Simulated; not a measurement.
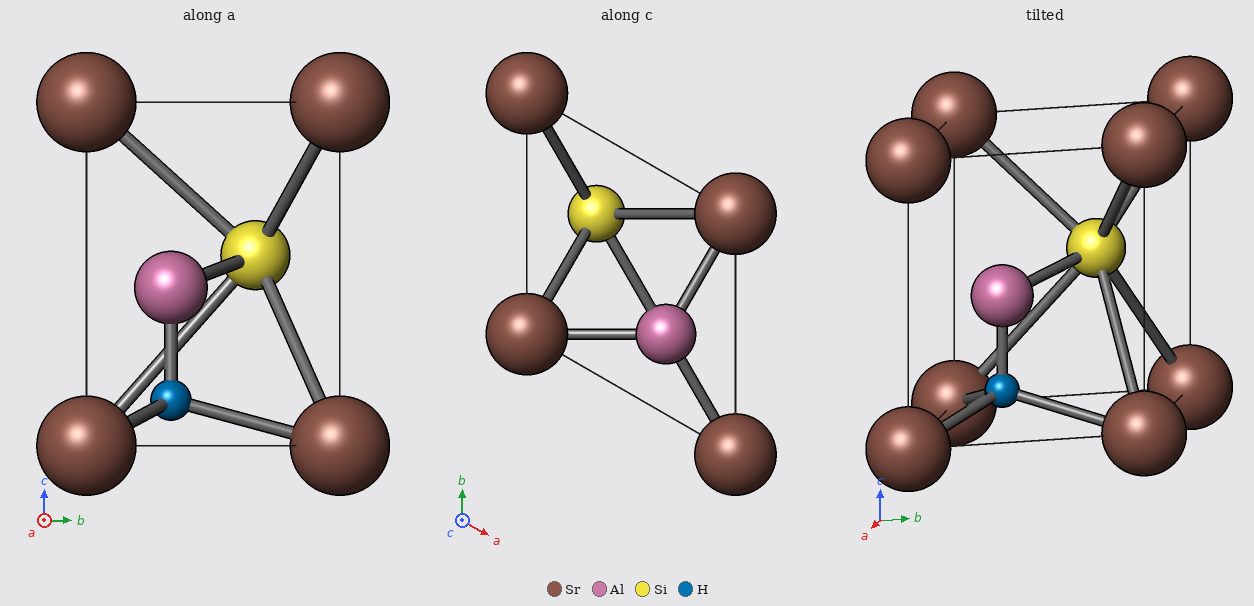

Ball-and-stick model, viewed along the a axis, along the c axis and slightly off an axis. The conventional unit cell is outlined; an atom on or near a face, edge or corner is repeated at each equivalent position.

The lattice constants are a = 4.229 Å, b = 4.229 Å, c = 4.965 Å, α = 90.00°, β = 90.00°, γ = 120.00°.

Count the atoms and give the formula.

Answer. SrAlSiH. The cell holds 1 Sr, 1 Al, 1 Si, 1 H, counting shared atoms by their share.

Give the coordination environment of H.

Answer. Each H has three Sr and one Al in a distorted tetrahedral arrangement (about 2.5 Å to Sr, 1.6 Å to Al).

Does the bonding give isolated units, chains, sheets or a framework?

Answer. With all bonds counted the structure is a three-dimensional framework. Leaving out the bonds to Sr, what remains is AlSiH layers parallel to (001).

The structure was taken from a structure listed in the Materials Project. The cell was then strained or its atoms displaced on purpose. It was run through an electronic-structure code as a DFT input.

At this level of theory the cell isn't at rest (force components up to 1.0 eV/Å), so its distances can differ from those at equilibrium, the more so the softer the solid.

The PBE single point behind this (4 atoms in its input) took 6.5 s (wall time) on one thread (processor not recorded). The program was a development build.
